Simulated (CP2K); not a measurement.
# A series of single points on CdS

System: CdS (2 atoms in the cell).
Method: Kohn-Sham DFT of a periodic cell, PBEsol, GTH-PBE with UZH-TZVP basis, no spin polarisation (CP2K 2026.2).

The 6 runs differ only in the geometry, by an even scaling of the cell at fixed fractional positions. The structure derives from an entry of the Crystallography Open Database.

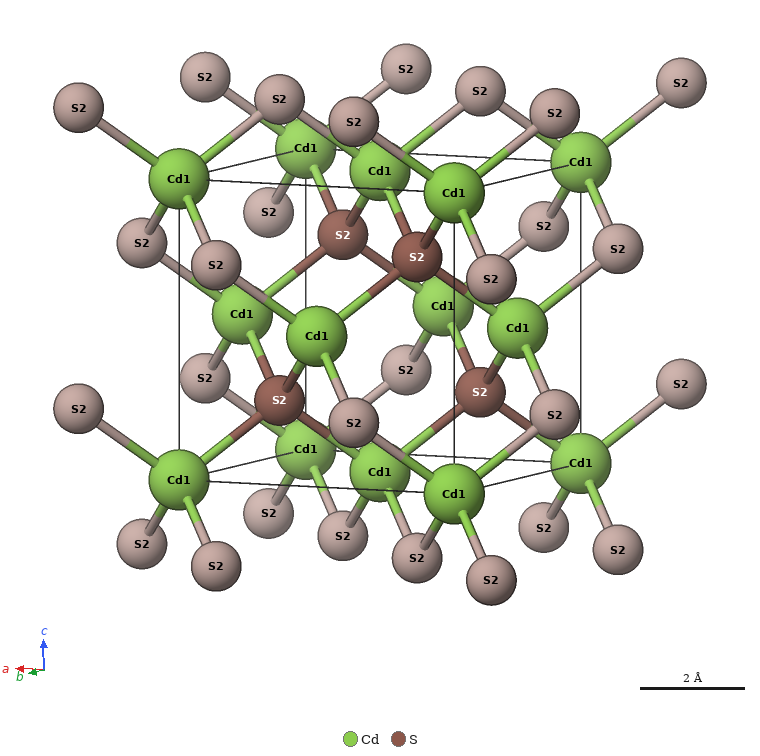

Figure 1. The structure of run 4 (ball-and-stick view of the cell 4 times as large as that of the calculation, set on its symmetry axes, seen at an oblique angle; neighbours outside the cell are drawn fainter; atoms are numbered from 1 in the order of the input).

## Input of run 4
```
&GLOBAL
  PROJECT cds_eos
  RUN_TYPE ENERGY_FORCE
  PRINT_LEVEL LOW
&END GLOBAL
&FORCE_EVAL
  METHOD QS
  STRESS_TENSOR ANALYTICAL
  &DFT
    BASIS_SET_FILE_NAME BASIS_MOLOPT_UZH
    POTENTIAL_FILE_NAME POTENTIAL_UZH
    WFN_RESTART_FILE_NAME previous-RESTART.kp
    &MGRID
      CUTOFF 450
      REL_CUTOFF 60
      NGRIDS 5
    &END MGRID
    &QS
      METHOD GPW
      EPS_DEFAULT 1.0E-10
    &END QS
    &KPOINTS
      SCHEME MONKHORST-PACK 8 8 8
      GAMMA_CENTERED T
      SYMMETRY T
      SYMMETRY_BACKEND SPGLIB
    &END KPOINTS
    &SCF
      SCF_GUESS RESTART
      EPS_SCF 1.0E-6
      MAX_SCF 100
      ADDED_MOS 10
      CHOLESKY OFF
      EPS_EIGVAL 1.0E-7
      &DIAGONALIZATION ON
        ALGORITHM STANDARD
      &END DIAGONALIZATION
      &MIXING ON
        METHOD BROYDEN_MIXING
        ALPHA 0.4
        BETA 1.5
        NBUFFER 8
      &END MIXING
      &SMEAR ON
        METHOD FERMI_DIRAC
        ELECTRONIC_TEMPERATURE [K] 580.226
      &END SMEAR
    &END SCF
    &XC
      &XC_FUNCTIONAL
        &GGA_X_PBE_SOL
        &END GGA_X_PBE_SOL
        &GGA_C_PBE_SOL
        &END GGA_C_PBE_SOL
      &END XC_FUNCTIONAL
    &END XC
    &PRINT
      &KPOINTS ON
      &END KPOINTS
      &MULLIKEN ON
      &END MULLIKEN
      &MO ON
        ENERGIES T
        OCCUPATION_NUMBERS T
        &EACH
          QS_SCF 0
        &END EACH
        ADD_LAST NUMERIC
      &END MO
    &END PRINT
  &END DFT
  &SUBSYS
    &CELL
      ABC 4.1518695769 4.1518695769 4.1518695769
      ALPHA_BETA_GAMMA 60.0000000008 60.0000000005 60.0000000006
      PERIODIC XYZ
    &END CELL
    &COORD
      SCALED
      Cd  0.0000000000 0.0000000000 0.0000000000
      S   0.7500000000 0.7500000000 0.7500000000
    &END COORD
    &KIND Cd
      BASIS_SET TZVP-MOLOPT-PBE-GTH-q12
      POTENTIAL GTH-PBE-q12
    &END KIND
    &KIND S
      BASIS_SET TZVP-MOLOPT-PBE-GTH-q6
      POTENTIAL GTH-PBE-q6
    &END KIND
    &PRINT
      &ATOMIC_COORDINATES ON
      &END ATOMIC_COORDINATES
      &CELL ON
      &END CELL
      &SYMMETRY ON
      &END SYMMETRY
    &END PRINT
  &END SUBSYS
  &PRINT
    &FORCES ON
    &END FORCES
    &STRESS_TENSOR ON
    &END STRESS_TENSOR
  &END PRINT
&END FORCE_EVAL
```

Command:
```bash
OMP_NUM_THREADS=1 cp2k.psmp -i cds_eos.inp -o cds_eos.out
```

Lattice vectors (Å) and fractional positions of run 4:
```
   4.151870    0.000000    0.000000
   2.075935    3.595625    0.000000
   2.075935    1.198542    3.389987
Cd  0.000000  0.000000  0.000000
S   0.750000  0.750000  0.750000
```

Run 5 has the same physical settings and fractional positions; its lattice vectors (Å) are:
```
   4.178831    0.000000    0.000000
   2.089415    3.618973    0.000000
   2.089415    1.206324    3.412001
```

## Results, with one run withheld

```csv
run,volume per atom (Å³),"free energy per atom, from the lowest run given (meV)",pressure (GPa),gap on the mesh (eV)
1,23.319,25.98,5.21,1.10
2,23.815,12.53,3.51,1.06
3,24.312,4.05,1.99,1.02
4,25.304,0.00,−0.59,0.94
5,25.800,?,?,?
6,26.296,10.28,−2.65,0.86
```

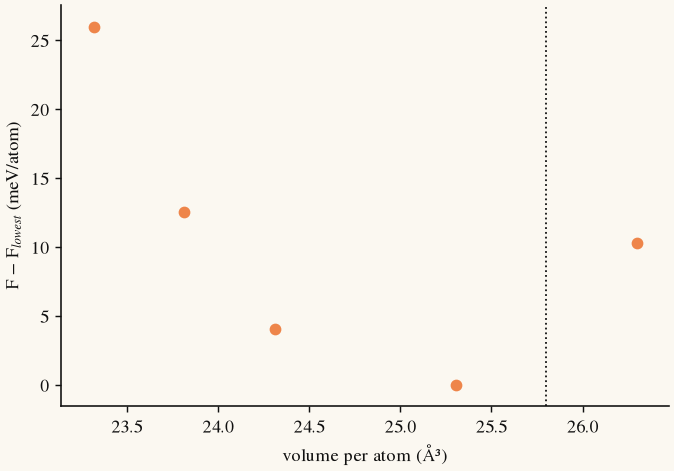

Figure 2. Free energy per atom of the runs given; the dotted line marks run 5.

What should run 5 give?

A cubic polynomial in V^(−2/3) (the Birch–Murnaghan form), fitted to the 5 runs given, misses them by under 0.01 meV per atom. With x = V^(−2/3) − 0.11832 Å⁻², it reads F = 1.4302 + 2453.9 x + 8.0155e+05 x² + 1.8683e+06 x³ (meV per atom). At run 5 it gives 3.54 meV per atom, and the run itself gives 3.54. The slope of the fit gives a pressure −dF/dV of −1.68 GPa there, and the run prints −1.68 GPa. The fit has its minimum at 25.058 Å³ per atom, where V d²F/dV² gives 61.5 GPa: the bulk modulus at this level, since symmetry fixes the shape and the positions. The gap on the mesh goes, without turning, from 1.10 eV in run 1 to 0.86 eV in run 6; run 5 has 0.90 eV. These are gaps of this functional on this mesh, which can miss the band edges; they aren't the measured gap.

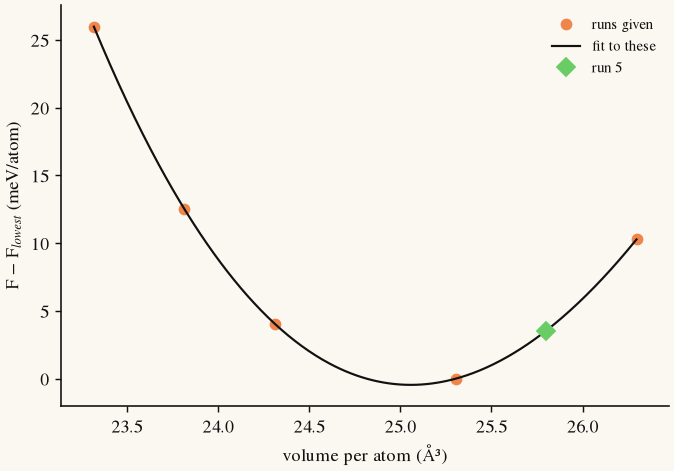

Figure 3. The fit and the withheld run.

## Some lines of the output (run 5)
```
[...]
 CELL| Volume [angstrom^3]:                                            51.599950
 CELL_REF| Volume [angstrom^3]:                                        51.599950
                        Smear method:                                FERMI_DIRAC
  Step     Update method      Time    Convergence         Total energy    Change
  Fermi energy:                                                 0.12143096068294
  Total energy:                                               -56.21724375784812
  Total energy (extrapolated to T->0):                        -56.21724373682913
 MO| E(Fermi):            0.121431 a.u.          3.304304 eV
 MO| Band gap:            0.192494 a.u.          5.238022 eV
 MO| Band gap:            0.201030 a.u.          5.470316 eV
 MO| Band gap:            0.205672 a.u.          5.596626 eV
 MO| Band gap:            0.213526 a.u.          5.810328 eV
 MO| Band gap:            0.229939 a.u.          6.256958 eV
 MO| Band gap:            0.225229 a.u.          6.128806 eV
```

Cost: 6 timed runs behind this (PBEsol single point; inputs of 2 atoms) needed 18 to 22 s of wall time each (median 21 s), on one thread of Arm Neoverse V2. The hosts were shared with other jobs.
